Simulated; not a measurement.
## LaGe (space group Pnma, No. 62): the states at the Fermi level

```cif
data_structure
_symmetry_space_group_name_H-M 'P 1'
_symmetry_Int_Tables_number 1
_cell_length_a 8.5163
_cell_length_b 4.1474
_cell_length_c 6.1092
_cell_angle_alpha 90.000
_cell_angle_beta 90.000
_cell_angle_gamma 90.000
_cell_volume 215.78
loop_
_atom_site_label
_atom_site_type_symbol
_atom_site_fract_x
_atom_site_fract_y
_atom_site_fract_z
_atom_site_occupancy
La1 La 0.18184 0.25000 0.11702 1
La2 La 0.81816 0.75000 0.88298 1
La3 La 0.31816 0.75000 0.61702 1
La4 La 0.68184 0.25000 0.38298 1
Ge1 Ge 0.03658 0.25000 0.63161 1
Ge2 Ge 0.96342 0.75000 0.36839 1
Ge3 Ge 0.46342 0.75000 0.13161 1
Ge4 Ge 0.53658 0.25000 0.86839 1
```

All numbers here come from DFT PBE, scalar-relativistic, plane waves, PAW; levels and slopes on a dense k mesh at the converged density. No spin polarisation. k mesh for the levels: 12×24×18. The geometry was not relaxed. The cell comes from a database of computed structures, not from a measurement.

## 1. The sheets

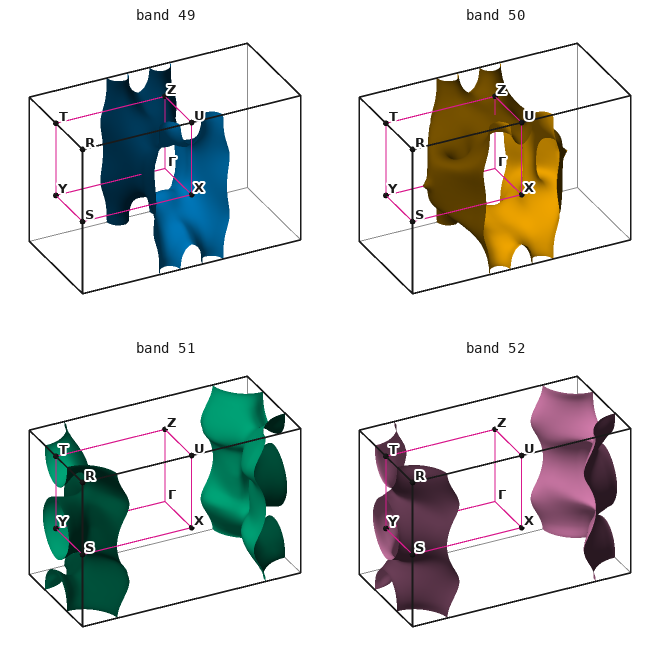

Computed Fermi surface of this crystal. Each panel holds one band. The brighter face of a sheet looks towards empty states.

Describe the Fermi surface sheet by sheet.

Answer. Four bands cross the Fermi level; this is a three-dimensional metal.

Band 49: an open sheet between a filled part that runs through the repeated zones in all directions and an empty one that does so in two.
Band 50: an open sheet between a filled part that runs through the repeated zones in all directions and an empty one that does so in two.
Band 51: an open sheet between a empty part that runs through the repeated zones in all directions and a filled one that does so in two.
Band 52: an open sheet between a empty part that runs through the repeated zones in all directions and a filled one that does so in two.

What does the calculation give for N(E_F) and the Drude plasma frequency?

Answer. The density of states at the Fermi level is 7.0 states/eV per primitive cell. The intraband plasma frequencies along the cartesian axes x, y and z of the cell as given are 2.4, 3.4 and 2.3 eV.

## 2. Speeds

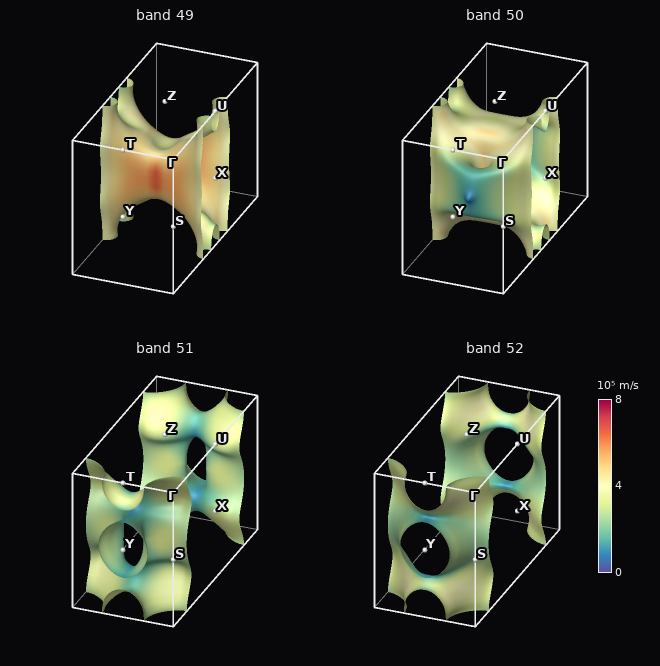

Fermi surface of this crystal, coloured by the Fermi speed.

Give the range and mean of the Fermi speed for each band.

Answer. Band 49: 3.1 to 6.0 × 10⁵ m/s over most of the sheet, 4.3 × 10⁵ m/s on average over states. Band 50: 1.4 to 4.6 × 10⁵ m/s over most of the sheet, 3.0 × 10⁵ m/s on average over states. Band 51: 1.4 to 3.5 × 10⁵ m/s over most of the sheet, 2.5 × 10⁵ m/s on average over states. Band 52: 1.6 to 4.1 × 10⁵ m/s over most of the sheet, 2.8 × 10⁵ m/s on average over states.

## 3. Weight on the atoms

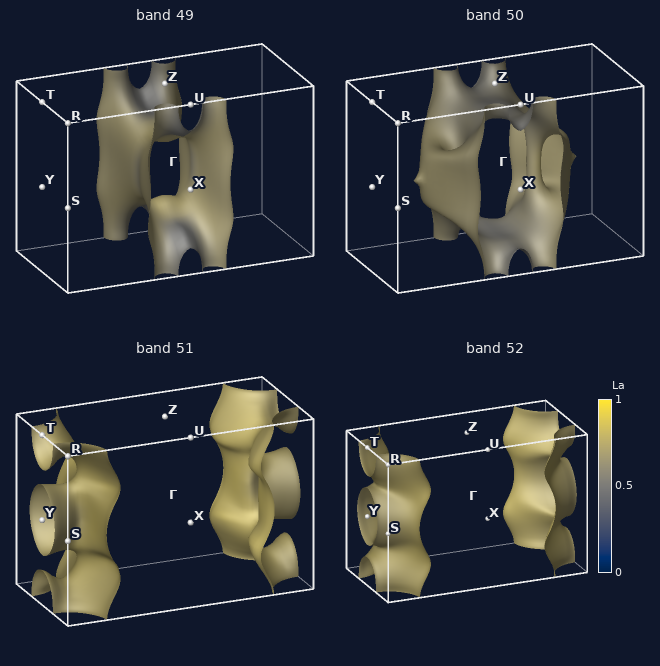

Fermi surface of this crystal, coloured by the weight of the states on La (Voronoi cells).

How much La character do the sheets have, and what else?

Answer. Band 49: La (62 %) and Ge (38 %). Band 50: La (63 %) and Ge (37 %). Band 51: La (74 %) and Ge (26 %). Band 52: La (73 %) and Ge (27 %).

## 4. Cuts and bands

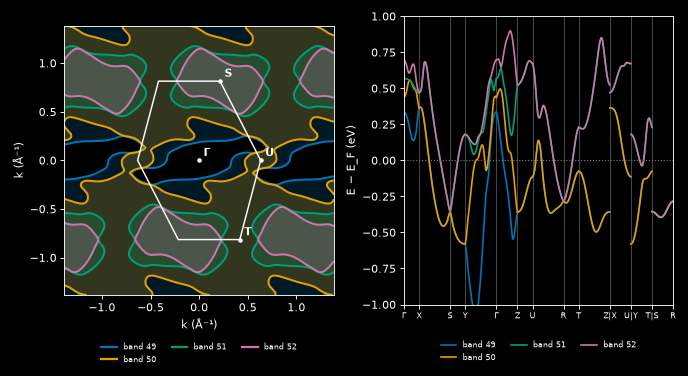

This crystal: cut through the Fermi surface in the plane through Γ, U and S, filled states shaded, and the bands that cross the Fermi level.

For each band, read its level at the labelled points (eV from the Fermi level).

Answer.
```tsv
band	Γ	X	Z	U	Y	S
band 49	+0.34	+0.36	−0.36	−0.11	−0.58	−0.35
band 50	+0.44	+0.36	−0.36	−0.11	−0.58	−0.35
band 51	+0.57	+0.47	+0.52	+0.67	+0.18	−0.35
band 52	+0.70	+0.47	+0.52	+0.67	+0.18	−0.35
```

Negative values are filled states.

Spin-orbit coupling is left out; with La it can split, shift or remove sheets. Necks and pockets thinner than about two mesh steps aren't resolved, so separate pockets may in truth be joined.

The run (self-consistency and the dense mesh) took 14 min on 2 threads of Arm Neoverse N1, with other jobs on the host, peak memory 4.3 GiB.
